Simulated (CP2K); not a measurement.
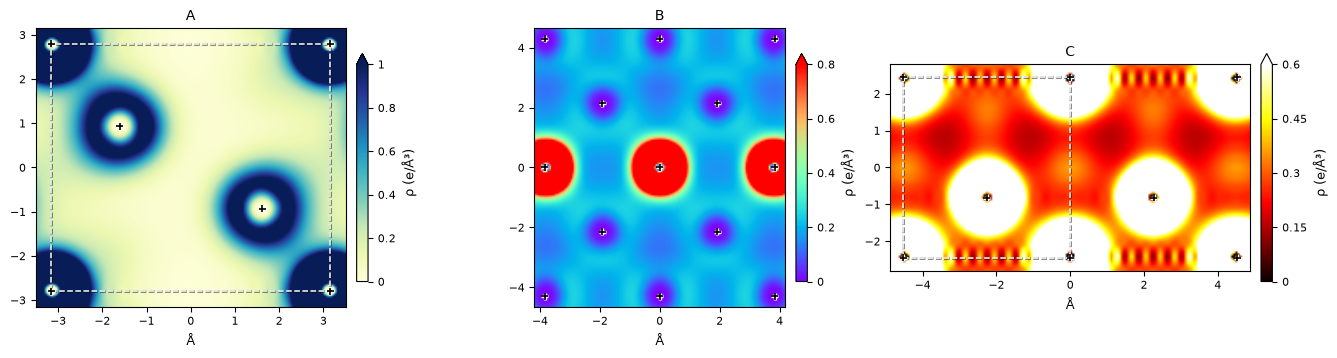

The valence electron density of 3 systems, each on a plane through atoms (crosses mark nuclei in the plane).

Method: Kohn-Sham DFT of a periodic cell, PBE, GTH-PBE with UZH-TZVP basis (CP2K 2026.2).

System 1: NbAl$_{3}$, the (010) plane of the conventional cell. Space group I4/mmm; a cell that goes back to a database of computed crystals (as listed there, or changed since), not necessarily the ambient phase; computed pressure about 2 GPa in this cell.

```xyz
8
Lattice="1.4477 -2.2921 2.7110 1.4477 -2.2921 -2.7110 7.2584 4.5843 0.0000" Properties=species:S:1:pos:R:3 pbc="T T T"
Nb    0.0000    0.0000    0.0000
Nb    5.0769    0.0000    0.0000
Al    2.5384    0.0000   -1.3555
Al    6.1677    2.2921    1.3555
Al    6.1677    2.2921   -1.3555
Al    2.5384    0.0000    1.3555
Al    1.4477   -2.2921    0.0000
Al    3.6292    2.2921    0.0000
```

System 2: MoPt, the (110) plane of the conventional cell. Space group P-6m2; a cell that goes back to a database of computed crystals (as listed there, or changed since), not necessarily the ambient phase.

```yaml
crystal:
  lattice:
    - [2.82147, 0.00000, 0.00000]
    - [-1.41074, 2.44347, 0.00000]
    - [0.00000, 0.00000, 4.52709]
  atoms:
    - { symbol: Pt, position: [0.00000, 0.00000, 0.50000] }
    - { symbol: Mo, position: [0.33333, 0.66667, 0.00000] }
```

System 3: MoS$_{2}$, the (110) plane of the conventional cell. Space group P-3m1; a cell that goes back to a database of computed crystals (as listed there, or changed since), not necessarily the ambient phase; not relaxed (largest force 0.4 eV/Å); computed pressure about 2 GPa in this cell.

```xyz
3
Lattice="3.2275 0.0000 0.0000 -1.6137 2.7951 0.0000 0.0000 0.0000 6.3125" Properties=species:S:1:pos:R:3 pbc="T T T"
Mo    0.0000    0.0000    3.1562
S     1.6137    0.9317    4.7008
S     0.0000    1.8634    1.6117
```

### Which map belongs to which system?

Panel A is system 3, MoS$_{2}$: the plane holds Mo and S. Mo–S (2.42 Å): ρ at the midpoint is about 0.55 e/Å³. Panel B is system 1, NbAl$_{3}$: the plane holds Nb and Al. Nb–Al (2.88 Å): the density is about 0.25 e/Å³ at the midpoint. Panel C is system 2, MoPt: the plane holds Pt and Mo. Mo–Pt (2.79 Å): the density is about 0.37 e/Å³ at the midpoint.

Time and hardware: 3 timed runs behind this (PBE single point; inputs of 2 to 4 atoms) took 55 s to 3.8 min of wall time each, on 1 to 2 threads or MPI ranks of Arm Neoverse V2 or Intel Xeon Platinum 8375C (Ice Lake). Launch command of the longest: `OMP_NUM_THREADS=1 mpirun -n 2 cp2k.psmp -i nbal3_scf.inp -o nbal3_scf.out`. The hosts were shared with other jobs, which can slow a run.
